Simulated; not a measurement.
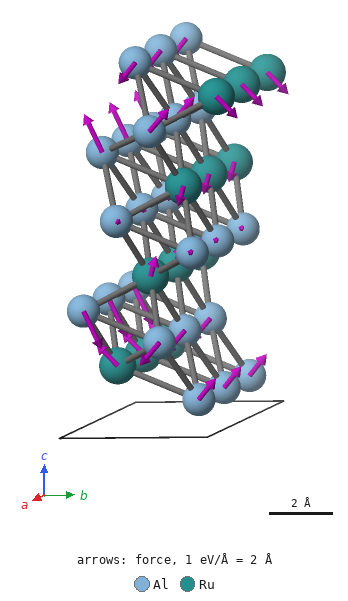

Starting geometry of a slab of composition Al2Ru (cut from the I4/mmm phase) with the computed forces as purple arrows. A ball-and-stick model of the 3 × 1 repeat of the cell, outlined in the plane, without the vacuum, seen slightly off an axis.

Case: (1 0 1) slab, atoms relaxed. The slab is the (1 0 1) face of Al2Ru.

Theory: DFT PBE, scalar-relativistic, plane waves, PAW.

Input
```yaml
crystal:
  lattice:
    - [3.149713419, 0.0, 0.0]
    - [-1.5748567095, 4.5204365598, 0.0]
    - [0.0, 0.0, 25.8685793713]
  atoms:
    - { symbol: Al, position: [0.4206704652, 0.8413409304, 0.289927015] }
    - { symbol: Ru, position: [0.1213727893, 0.2427455786, 0.3288046181] }
    - { symbol: Al, position: [0.8220751134, 0.6441502268, 0.3676822212] }
    - { symbol: Al, position: [0.5420432545, 0.084086509, 0.4040572696] }
    - { symbol: Ru, position: [0.2427455786, 0.4854911572, 0.4429348727] }
    - { symbol: Al, position: [0.9434479027, 0.8868958054, 0.4818124758] }
    - { symbol: Al, position: [0.6634160438, 0.3268320876, 0.5181875242] }
    - { symbol: Ru, position: [0.3641183679, 0.7282367358, 0.5570651273] }
    - { symbol: Al, position: [0.064820692, 0.129641384, 0.5959427304] }
    - { symbol: Al, position: [0.7847888331, 0.5695776662, 0.6323177788] }
    - { symbol: Ru, position: [0.4854911572, 0.9709823144, 0.6711953819] }
    - { symbol: Al, position: [0.1861934813, 0.3723869626, 0.710072985] }
basis:
  ecutwfc: 420
kpoints:
  mp_grid: { grid: [12, 8, 1] }
hamiltonian:
  xc: pbe
scf:
  occupations: { method: gaussian, width: 0.1 }
output:
  forces: true
  eigenvalues: true
  write_density: true
  write_potential: true
  elf: true
  volumetric_format: npy
relax:
  adjacent_minimum: "off"
  f_tol: 0.02
  max_steps: 60
efield:
  axis: 3
  dipole_correction: true
  ramp_width: 0.04
```

Launched with:
```bash
dft run input.yaml --threads 1 --pin off --max-ram 2560MiB --backend cpu --events-out ev --progress --plain --runs-dir out
```

Q: What follows when this structure is relaxed?

A: It isn't relaxed: the largest force vector, on Al atoms, is 0.69 eV/Å. The final displacements follow the starting forces only in part (cosine between the two patterns 0.83). Over 4 geometry steps the energy falls by 0.120 eV per cell of the calculation. Largest force component: 0.61 eV/Å at the start, 0.0045 eV/Å at the end. The largest moves relative to the layer's centre, 0.080 Å, are those of Al1 and Al12. Al1 goes at 31° to the normal (+c side). Largest moves by element: Al 0.080 Å, Ru 0.054 Å. The cell doesn't change. Some distances before and after: Al1–Ru2 2.605 → 2.532 Å, Al1–Ru2 (another image) 2.887 → 2.955 Å, Al9–Ru11 2.605 → 2.543 Å, Al3–Al4 2.701 → 2.651 Å. Among the angles between lasting bonds that change: Ru2–Al1–Al3 107.1° → 110.2°, Ru2–Al1–Ru2 74.4° → 76.9°.

The PBE relaxation behind this (12 atoms in its input) took 24 min of wall time on one thread of Intel Xeon at 2.5 GHz (Skylake/Cascade Lake), with a peak memory of 1 GiB. The host was shared with other jobs. The program was a development build.
